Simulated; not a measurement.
System: Ir, space group Fm-3m (No. 225).

The given structure:
```yaml
crystal:
  lattice:
    - [0.00000, 1.91970, 1.91970]
    - [1.91970, 0.00000, 1.91970]
    - [1.91970, 1.91970, 0.00000]
  atoms:
    - { symbol: Ir, position: [0.00000, 0.00000, 0.00000] }
```

Computed with an electronic-structure code: biaxial strain in the xy plane and strain along z of a crystal, fractional coordinates fixed, by plane-wave density functional theory with PAW datasets, free energies less that of the undisturbed cell. Level: PBEsol, no spin polarisation.

wave cutoff 420 eV; k mesh 22×22×22; occupations Gaussian; smearing width 0.15 eV; k shift (0, 0, 0) (mesh steps); start as given.

Predict the map of the energy change over strain zz and strain xx = yy. The grid: strain zz −0.05, −0.025, 0, 0.025, 0.05 ; strain xx = yy −0.05, −0.025, 0, 0.025, 0.05.

At the origin the energy is lower than all eight neighbouring grid points, so a minimum lies at or close to the given structure. The energy change is least, 0 meV/atom, at strain zz of 0 and strain xx = yy of 0, and largest, 424 meV/atom, at strain zz of −0.05 and strain xx = yy of −0.05. Near the origin the softest direction lies along strain zz, turned by about 21° so that strain xx = yy takes the opposite sign; the curvature across the valley is 4.5 times that along it.

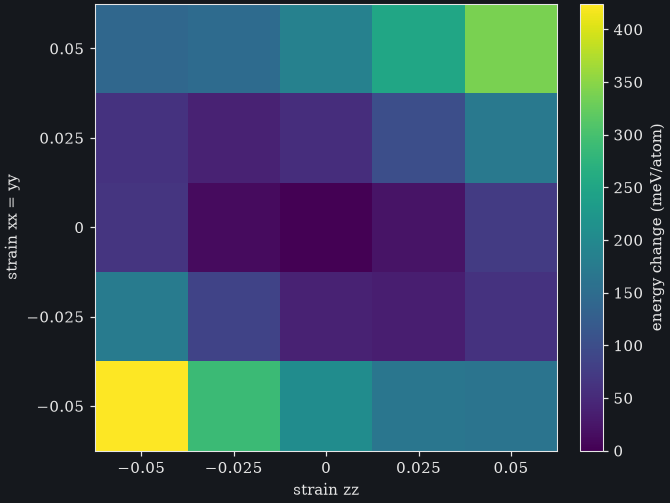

Limits of the calculation: reference crystal is not relaxed.

Timing: 25 of the runs behind this (PBEsol single point) took 3.3 to 27 s of wall time each (median 18 s), on one thread of Arm Neoverse V2 or Intel Xeon at 2.5 GHz (Skylake/Cascade Lake). Launch command: `dft run input.yaml --threads 1 --pin off --max-ram 2560MiB --backend cpu --events-out ev --progress --plain --runs-dir out`. The hosts were shared, so the times are rough. The program was a development build.
